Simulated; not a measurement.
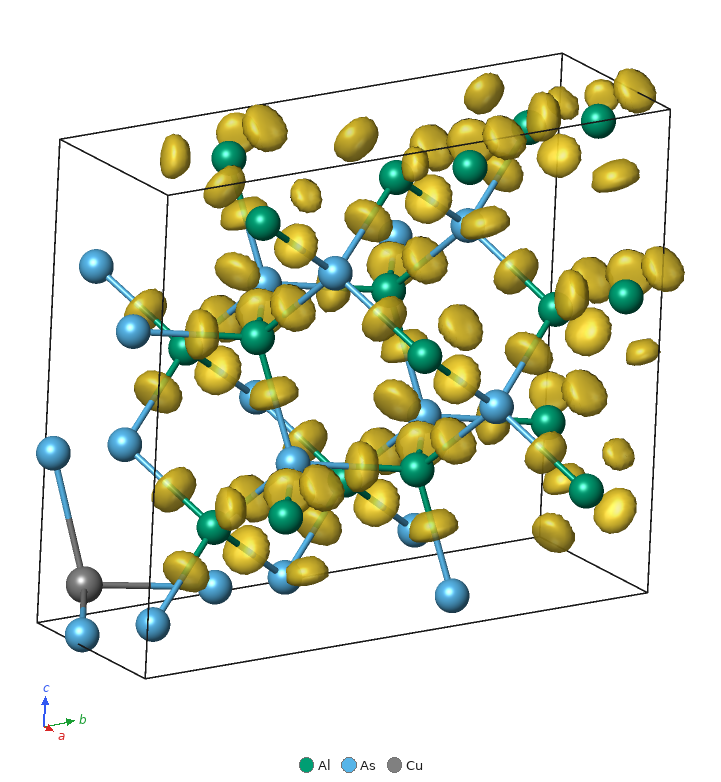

Al18CuAs18 (cell with a defect). Isosurface of the electron localisation function at 0.85 (yellow), seen slightly off an axis. Core shells and regions of very low density are left out. Sticks mark near contacts.

Spin-polarised.

Level of theory: DFT PBE, scalar-relativistic, plane waves, PAW.

Question: Identify the bonds, lone pairs and shells in this picture.

Answer: At this value the surface marks out 72 regions between bonded Al–As atoms, counted in one cell of 37 atoms. Regions shared between cells count once. Along the contacts the grid gives the following. Al–As (2.46 Å): the ELF peaks at about 0.90 between the atoms. Cu–As (2.57 Å): the ELF is about 0.35 at the midpoint.

Timing: the PBE relaxation behind this (37 atoms in its input) took 4.2 min on 4 threads of Intel Xeon Platinum 8488C (Sapphire Rapids), with a peak memory of 3.8 GiB. The host was shared, so the time is rough. The program was a development build.
